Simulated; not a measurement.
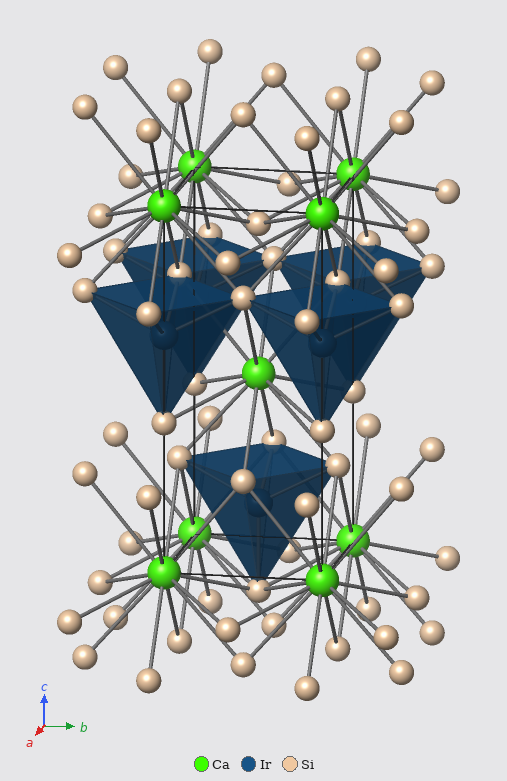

Crystal structure, polyhedral style, seen slightly off an axis. The lines enclose the conventional unit cell; boundary atoms appear with their images. Some neighbours outside the box are added.

CaSi$_{3}$Ir, space group I4mm (No. 107), a = 4.216 Å, b = 4.216 Å, c = 9.902 Å, α = 90.00°, β = 90.00°, γ = 90.00°. The starting point was a structure listed in the Materials Project. Earlier steps of the study, as a rule a relaxation of our own, may have changed the cell and positions, so they can lie some per cent off the listed ones. The program was used for an electronic-structure calculation on it.

This one geometry was computed with an electronic-structure code (DFT, plane waves, PAW) at four levels of theory: LDA, PBEsol, r2SCAN and PBE with spin-orbit coupling.

Question: Which level gives the highest pressure at this volume, and what does that say about its equilibrium volume?

Answer: Highest: PBE with spin-orbit coupling (-0.1 GPa), which points to the largest equilibrium volume. Lowest, with the smallest volume: LDA (-6.0 GPa). Levels within 0.5 GPa of each other can't be told apart.

Question: How does the band gap change with the level of theory?

Answer: All levels give a metal.

Question: Collect the results in a table.

Answer:
| level | cutoff (eV) | k-mesh of the run's cell | gap (eV) | pressure (GPa) |
| --- | --- | --- | --- | --- |
| LDA | 420 | 10×10×10 | metal | -6.0 |
| PBEsol | 420 | 10×10×10 | metal | -3.4 |
| r2SCAN | 500 | 10×10×10 | metal | -2.1 |
| PBE with spin-orbit coupling | 420 | 10×10×10 | metal | -0.1 |

Gaps are taken on the k-mesh or band path of each run.

Wall times with 5 atoms in the input: LDA single point, 7.3 s; r2SCAN single point, 13 s; PBE single point with spin-orbit coupling, 48 s. They ran on 4 threads of Arm Neoverse V2. Launch command: `dft run input.yaml --threads 4 --pin off --max-ram 7168MiB --backend cpu --events-out ev --progress --plain --runs-dir out`. This isn't a like-for-like benchmark. The hosts were shared with other jobs. The program was a development build.
